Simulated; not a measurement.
## LiHg: one change and its effect

System: LiHg (2 atoms in the cell).
Method of run A: Kohn-Sham DFT of a periodic cell, PBEsol, built-in PAW, no spin polarisation.

The structure derives from an entry of the Crystallography Open Database. Text and figures count atoms from 1; the logs count them from 0 in places.

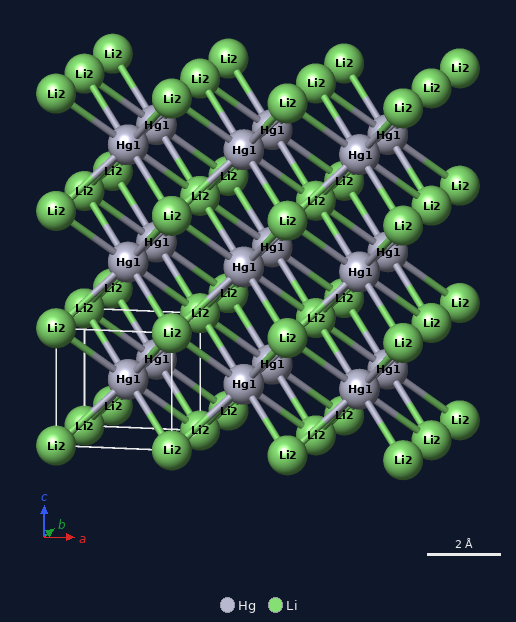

Figure 1. The starting structure (ball-and-stick view of the cell of the calculation, repeated 3 × 2 × 3, seen slightly off an axis; atoms are numbered from 1 in the order of the input). An atom can appear more than once, as a periodic image. Near neighbours in the periodic cell (some may lie outside the picture): Hg has 8 Li at 2.85 Å; Li has 8 Hg at 2.85 Å.

## Input file, run A
```yaml
crystal:
  lattice:
    - [3.287, 0.0, 0.0]
    - [0.0, 3.287, 0.0]
    - [0.0, 0.0, 3.287]
  atoms:
    - { symbol: Hg, position: [0.5, 0.5, 0.5] }
    - { symbol: Li, position: [0.0, 0.0, 0.0] }
hamiltonian:
  xc: pbesol
  pseudopotentials: { kind: paw }
kpoints:
  mp_grid: { grid: [8, 8, 8] }
scf:
  occupations: { method: fermi_dirac, width: 0.05 }
output:
  forces: true
  stress: true
  eigenvalues: true
relax:
  f_tol: 0.01
  max_steps: 40
  cell: { stress_tol: 0.05 }
```

Command:
```bash
dft run input.yaml --threads 2 --pin off --max-ram 5632MiB --backend cpu --events-out ev --progress --plain --runs-dir out
```

Hardware: 2 threads of Arm Neoverse V2, 24 GiB of memory available, shared host.

## Output, shortened to warnings, some set-up lines, iterations and results (run A)
```
Basis set: ecut = 420 eV, 739 PW (Γ), exchange–correlation on 48×48×48 points (8 copies of the dense FFT grid, shifted against one another)
Symmetry: 48 space group operations
k-points: 35 of 512
Initial density: superposition of atomic densities (neutral atoms: chi_scale 0, normalization atom), corrected by the library's trained network
[...]
SCF iter   1: F=—  HF=-13871.846082 eV  |F-HF|=—  |Δ(HF+E_count)|=         —  Δρ=2.88e-3  dr2=2.69e-3  ethr=1.77e-3  ⟨swp⟩=5.8  Hψ=2641  notcnv=0
SCF iter   2: F=—  HF=-13871.845162 eV  |F-HF|=—  |Δ(HF+E_count)|=   9.20e-4  Δρ=1.22e-3  dr2=4.35e-4  ethr=1.17e-5  ⟨swp⟩=2.0  Hψ=1100  notcnv=0
SCF iter   3: F=—  HF=-13871.844875 eV  |F-HF|=—  |Δ(HF+E_count)|=   2.87e-4  Δρ=1.88e-4  dr2=1.07e-5  ethr=1.89e-6  ⟨swp⟩=2.0  Hψ=765  notcnv=0  defer=4
SCF iter   4: F=—  HF=-13871.844882 eV  |F-HF|=—  |Δ(HF+E_count)|=   6.96e-6  Δρ=1.12e-4  dr2=4.64e-6  ethr=4.67e-8  ⟨swp⟩=2.0  Hψ=766  notcnv=0  defer=4
SCF iter   5: F=-13871.844880 eV  HF=-13871.844880 eV  |F-HF|=3.03e-8  |Δ(HF+E_count)|=   1.24e-6  Δρ=1.43e-5  dr2=7.00e-8  ethr=2.02e-8  ⟨swp⟩=2.3  Hψ=830  notcnv=0  defer=4
[... 18 lines ...]
SCF iter   3: F=—  HF=-13871.846363 eV  |F-HF|=—  |Δ(HF+E_count)|=   1.79e-8  Δρ=5.39e-6  dr2=6.10e-9  ethr=9.36e-11  ⟨swp⟩=2.2  Hψ=764  notcnv=0
SCF iter   4: F=—  HF=-13871.846363 eV  |F-HF|=—  |Δ(HF+E_count)|=  7.57e-10  Δρ=7.33e-7  dr2=4.42e-11  ethr=2.65e-11  ⟨swp⟩=2.2  Hψ=825  notcnv=0
SCF iter   5: F=-13871.846363 eV  HF=-13871.846363 eV  |F-HF|=9.09e-12  |Δ(HF+E_count)|=  3.64e-11  Δρ=1.01e-7  dr2=1.47e-12  ethr=1.00e-12  ⟨swp⟩=5.0  Hψ=2072  notcnv=0
SCF 4 converged in 5 iterations: F = -13871.846363 eV  dr2 = 1.47e-12
relax step   4: F+E_penalty+E_count = -13871.84636276 eV  Δ(F+E_penalty+E_count) = +1.398e-4 eV  max|allowed force component| = 5.736e-30 eV/Å  Δτ_max = 0.0000 Å  P = -0.006 …
basis re-selected at this cell: Δ(F+E_penalty+E_count) = +1.398e-4 eV, ΔP = +0.001 GPa vs the last step (what re-selecting the basis moved, of the pressure what is left beyond the Pulay correction that the steps carried, after the strain that the cell walked since its last selection, with what the …
SCF converged after 5 iterations
Free energy (F): -13871.846363 eV
Harris-Foulkes:  -13871.846363 eV  (|F-HF|=9.09e-12)
Internal energy: -13871.834659 eV  (E = F + TS)
E sigma→0 (E₀):  -13871.840511 eV
Entropy (-TS):   -0.011703 eV (-5.852 meV/atom)
Fermi energy:    11.269434 eV
--- Per-component energies (eV) ---
  E_band       = -525.478822
  E_kinetic    = 626.749429
  E_local      = -2975.500078  (includes V_loc(G=0)·N_el)
  E_nonlocal   = 41.398672
  E_hartree    = 1256.737757
  E_xc         = -230.604501
  E_vxc        = -276.853783  (∫ρ·V_xc dr)
  E_paw        = -9819.546916  (= ΣΔE_a)
  E_vpaw       = -454.749397  (= ΣTr[D̂ρ^β])
  E_aug_tail   = 0.000878  (compensation charges beyond the density's cutoff)
  E_ewald      = -2771.398550
  E_core_change = 0.328651  (= ΣΔE_core)
  E_smearing   = -0.011703  (= −TS)
  E_closure    = 0.000000  (closes the sum)
  Σ components = -13871.846363   (vs F -13871.846363, Δ=0.00e0)
--- Forces (eV/Å), atoms counted from 1 ---
  atom   1  Hg     0.00000000     0.00000000     0.00000000
  atom   2  Li     0.00000000     0.00000000    -0.00000000
  max |Σ_I F_I| component: 1.17e-29 eV/Å
--- Stress (GPa, compression-positive) ---
       -0.005512       0.000000      -0.000000
        0.000000      -0.005512       0.000000
       -0.000000       0.000000      -0.005512
  P = ⅓ Tr σ = -0.0055 GPa (-0.055 kbar)
--- Relaxed structure (3 steps of the walk, 3 accepted, 1 SCFs on fresh bases) ---
  F+E_penalty+E_count = -13871.84636276 eV   max|allowed force component| = 5.736e-30 eV/Å   (the final SCF, on the basis selected at the relaxed cell)
  cell:  # Å, volume = 34.7976 Å³
    - [3.2647500421072633, -1.5407439555097885e-33, -1.2839532962581572e-34]
    - [-1.5407439555097885e-33, 3.2647500421072633, -3.209883240645393e-35]
    - [2.5679065925163143e-34, -3.209883240645393e-35, 3.2647500421072633]
  atoms:
    - { symbol: Hg, position: [0.5, 0.5, 0.5] }
    - { symbol: Li, position: [-1.1913774121047767e-33, 3.9061554495104044e-35, -1.9530777247596435e-35] }
```

Run B used a changed input.

## The two runs side by side

| quantity | run A | run B |
| --- | --- | --- |
| outcome | converged | converged |
| free energy per atom (eV) | −6935.9232 | −7023.3315 |
| energy per atom, smearing taken to zero (eV) | −6935.9203 | −7023.3292 |
| gap on the mesh (eV) | 0.00 | 0.00 |
| pressure (GPa) | −0.01 | 0.03 |
| volume per atom (Å³) | 17.40 | 20.49 |
| largest force (eV/Å) | 0.000 | 0.000 |
| SCF iterations | 20 | 22 |
| irreducible k-points | 35 | 35 |
| wall time (shared host) | 2.4 s | 2.6 s |

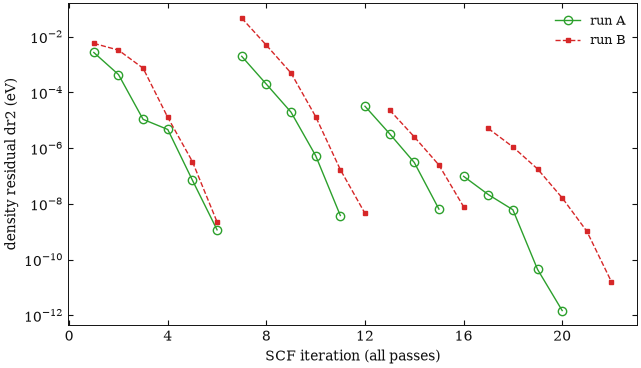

Figure 2. Convergence of the two runs: density residual dr2 against the SCF iteration. A break in a curve parts two SCF passes. Run A takes 20 iterations in all, and run B takes 22.

Which change of the input explains these differences?

The change (lines with − go, lines with + come):
```diff
-  xc: pbesol
+  xc: blyp
```

The total energies belong to different methods, so their difference says nothing on which is more stable or more accurate. The volume per atom goes from 17.40 to 20.49 Å³. The functional changes from PBEsol to BLYP. The SCF takes 22 iterations over all geometry steps against 20.

## Output, shortened to warnings, some set-up lines, iterations and results (run B)
```
Basis set: ecut = 420 eV, 739 PW (Γ), exchange–correlation on 48×48×48 points (8 copies of the dense FFT grid, shifted against one another)
Symmetry: 48 space group operations
k-points: 35 of 512
Initial density: superposition of atomic densities (neutral atoms: chi_scale 0, normalization atom), corrected by the library's trained network
[...]
SCF iter   1: F=—  HF=-14046.587272 eV  |F-HF|=—  |Δ(HF+E_count)|=         —  Δρ=4.22e-3  dr2=5.71e-3  ethr=1.77e-3  ⟨swp⟩=5.9  Hψ=2687  notcnv=0
SCF iter   2: F=—  HF=-14046.587632 eV  |F-HF|=—  |Δ(HF+E_count)|=   3.60e-4  Δρ=2.74e-3  dr2=3.27e-3  ethr=2.48e-5  ⟨swp⟩=1.3  Hψ=852  notcnv=0
SCF iter   3: F=—  HF=-14046.587643 eV  |F-HF|=—  |Δ(HF+E_count)|=   1.14e-5  Δρ=1.54e-3  dr2=7.33e-4  ethr=1.42e-5  ⟨swp⟩=2.0  Hψ=903  notcnv=0
SCF iter   4: F=—  HF=-14046.587442 eV  |F-HF|=—  |Δ(HF+E_count)|=   2.01e-4  Δρ=2.63e-4  dr2=1.26e-5  ethr=3.19e-6  ⟨swp⟩=2.1  Hψ=815  notcnv=0
SCF iter   5: F=—  HF=-14046.587465 eV  |F-HF|=—  |Δ(HF+E_count)|=   2.30e-5  Δρ=2.78e-5  dr2=3.26e-7  ethr=5.48e-8  ⟨swp⟩=2.0  Hψ=807  notcnv=0
[... 20 lines ...]
SCF iter   4: F=—  HF=-14046.663057 eV  |F-HF|=—  |Δ(HF+E_count)|=   7.00e-6  Δρ=1.32e-5  dr2=1.63e-8  ethr=7.76e-10  ⟨swp⟩=2.1  Hψ=796  notcnv=0
SCF iter   5: F=—  HF=-14046.663058 eV  |F-HF|=—  |Δ(HF+E_count)|=   1.89e-6  Δρ=2.92e-6  dr2=1.03e-9  ethr=7.07e-11  ⟨swp⟩=2.0  Hψ=826  notcnv=0
SCF iter   6: F=-14046.663058 eV  HF=-14046.663058 eV  |F-HF|=1.36e-9  |Δ(HF+E_count)|=   9.29e-8  Δρ=3.83e-7  dr2=1.57e-11  ethr=1.00e-12  ⟨swp⟩=4.1  Hψ=2520  notcnv=0
SCF 4 converged in 6 iterations: F = -14046.663058 eV  dr2 = 1.57e-11
relax step   4: F+E_penalty+E_count = -14046.66305850 eV  Δ(F+E_penalty+E_count) = -1.090e-3 eV  max|allowed force component| = 1.093e-30 eV/Å  Δτ_max = 0.0000 Å  P = +0.029 …
basis re-selected at this cell: Δ(F+E_penalty+E_count) = -1.090e-3 eV, ΔP = -0.003 GPa vs the last step (what re-selecting the basis moved, of the pressure what is left beyond the Pulay correction that the steps carried, after the strain that the cell walked since its last selection, with what the …
SCF converged after 6 iterations
Free energy (F): -14046.663058 eV
Harris-Foulkes:  -14046.663058 eV  (|F-HF|=1.36e-9)
Internal energy: -14046.653743 eV  (E = F + TS)
E sigma→0 (E₀):  -14046.658401 eV
Entropy (-TS):   -0.009316 eV (-4.658 meV/atom)
Fermi energy:    9.778819 eV
--- Per-component energies (eV) ---
  E_band       = -561.610978
  E_kinetic    = 626.213526
  E_local      = -3218.854840  (includes V_loc(G=0)·N_el)
  E_nonlocal   = 34.278690
  E_hartree    = 1360.398137
  E_xc         = -228.779723
  E_vxc        = -272.531404  (∫ρ·V_xc dr)
  E_paw        = -9995.776585  (= ΣΔE_a)
  E_vpaw       = -451.514429  (= ΣTr[D̂ρ^β])
  E_aug_tail   = 0.000981  (compensation charges beyond the density's cutoff)
  E_ewald      = -2624.284140
  E_core_change = 0.150209  (= ΣΔE_core)
  E_smearing   = -0.009316  (= −TS)
  E_closure    = 0.000000  (closes the sum)
  Σ components = -14046.663058   (vs F -14046.663058, Δ=0.00e0)
--- Forces (eV/Å), atoms counted from 1 ---
  atom   1  Hg    -0.00000000    -0.00000000     0.00000000
  atom   2  Li     0.00000000     0.00000000     0.00000000
  max |Σ_I F_I| component: 2.02e-30 eV/Å
--- Stress (GPa, compression-positive) ---
        0.028846       0.000000       0.000000
        0.000000       0.028846      -0.000000
        0.000000      -0.000000       0.028846
  P = ⅓ Tr σ = 0.0288 GPa (0.288 kbar)
--- Relaxed structure (3 steps of the walk, 3 accepted, 1 SCFs on fresh bases) ---
  F+E_penalty+E_count = -14046.66305850 eV   max|allowed force component| = 1.093e-30 eV/Å   (the final SCF, on the basis selected at the relaxed cell)
  cell:  # Å, volume = 40.9840 Å³
    - [3.4477682492879995, 1.4123486258839727e-33, -5.135813185032629e-34]
    - [-1.1555579666323415e-33, 3.4477682492879995, 0.0]
    - [-1.5407439555097885e-33, 0.0, 3.4477682492879995]
  atoms:
    - { symbol: Hg, position: [0.5, 0.5, 0.5] }
    - { symbol: Li, position: [4.68738653942714e-34, 4.687386539427407e-34, -1.6472184286297693e-83] }
```

For both runs: Spin–orbit coupling is left out, which matters for Hg. For run B: Points of doubt noted for this run: forces on files of another functional.
